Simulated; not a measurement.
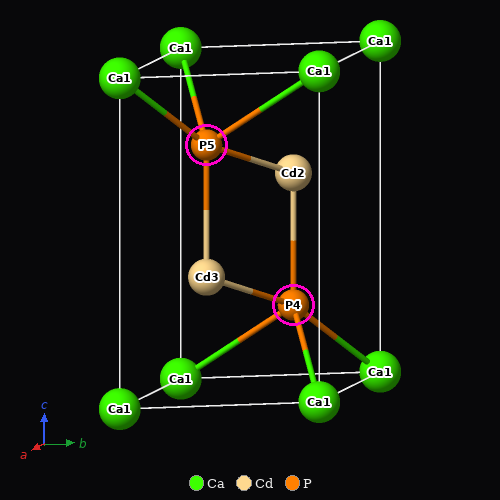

The system is CaCd2P2 (P-3m1, No. 164; 5 atoms in the cell); the picture shows the reference structure. The energy is mapped over a free internal coordinate and the cell. First axis: shift of P4 along [0 0 1] of the conventional cell, Cartesian (0 0 1), its symmetry partners moved as symmetry demands (measured in the relaxed cell). Second axis: volume per atom at fixed shape. Nothing is relaxed (all other coordinates fixed). Grid: 7 × 7 points. Points are written as (first, second). Energies: meV/atom, counted from the lowest grid point. All numbers below come from an electronic-structure code, DFT PBE, scalar-relativistic, plane waves, PAW. Settings: cutoff 420 eV, k-mesh 9×9×4 in the order of the run's cell vectors, gaussian smearing 0.05 eV, no spin polarisation.

Its coordinates:

```xyz
5
Lattice="4.3124 0.0000 0.0000 -2.1562 3.7347 0.0000 0.0000 0.0000 7.0624" Properties=species:S:1:pos:R:3 pbc="T T T"
Ca    0.0000    0.0000    0.0000
Cd    0.0000    2.4898    4.5126
Cd    2.1562    1.2449    2.5498
P     0.0000    2.4898    1.6905
P     2.1562    1.2449    5.3720
```

The input of one point:

```yaml
crystal:
  lattice:
    - [4.3124049488, 0.0, 0.0]
    - [-2.1562024744, 3.734652237, 0.0]
    - [0.0, 0.0, 7.0624019219]
  atoms:
    - { symbol: Ca, position: [0.0, 0.0, 0.0] }
    - { symbol: Cd, position: [0.3333333333, 0.6666666667, 0.6389582445] }
    - { symbol: Cd, position: [0.6666666667, 0.3333333333, 0.3610417555] }
    - { symbol: P, position: [0.3333333333, 0.6666666667, 0.2393591365] }
    - { symbol: P, position: [0.6666666667, 0.3333333333, 0.7606408635] }
basis:
  ecutwfc: 420
kpoints:
  mp_grid: { grid: [9, 9, 4] }
hamiltonian:
  xc: pbe
  pseudopotentials: { kind: paw }
scf:
  occupations: { method: gaussian, width: 0.05 }
output:
  forces: true
  stress: true
  eigenvalues: true
  write_density: true
  write_potential: true
  elf: true
  volumetric_format: npy
```

Range: shift of P4 along [0 0 1] of the conventional cell, Cartesian (0 0 1), its symmetry partners moved as symmetry demands (measured in the relaxed cell) from −0.316 to 0.316 Å; volume per atom at fixed shape from 20.93 to 24.57 Å³.

Q: What will the energy surface look like?

A: The lowest grid point is at (0.000 Å, 22.75 Å³). It is the only kind of minimum in the scanned range. The highest grid point, (0.316 Å, 20.93 Å³), lies 242 meV/atom above the lowest. Round the minimum the valley is somewhat tilted: raising the first coordinate shifts the best value of volume per atom at fixed shape upwards (coupling k₁₂/√(k₁₁k₂₂) about −0.2).

```csv
"second ↓, first →",−0.316,−0.211,−0.105,0.000,0.105,0.211,0.316
24.57,150,87,44,24,29,61,124
23.96,135,72,30,11,19,56,126
23.36,125,61,19,3,14,56,133
22.75,119,55,14,0,15,63,148
22.14,119,54,15,3,23,76,170
21.54,125,60,22,14,38,98,201
20.93,138,74,37,32,62,130,242
```

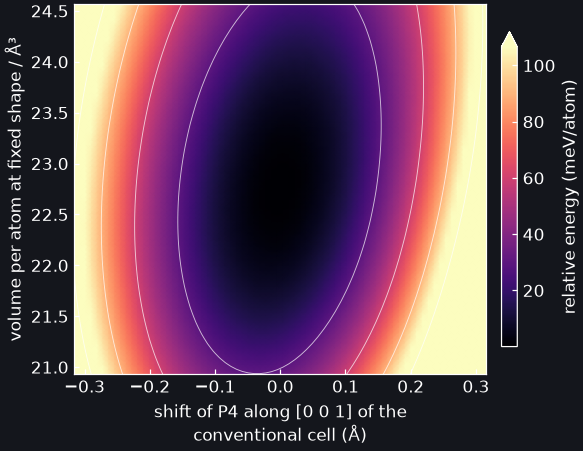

The picture shows a smooth colour map with a few white contour lines, one colour for all values above the top of the scale. Between grid points the surface is interpolated.

Each point was launched as `dft run input.yaml --threads 1 --pin off --max-ram 2048MiB --backend cpu --events-out ev --progress --plain --runs-dir out`. Time for the 49 points that were run: 17 min on 1 thread of Arm Neoverse N1, with other jobs on the host.
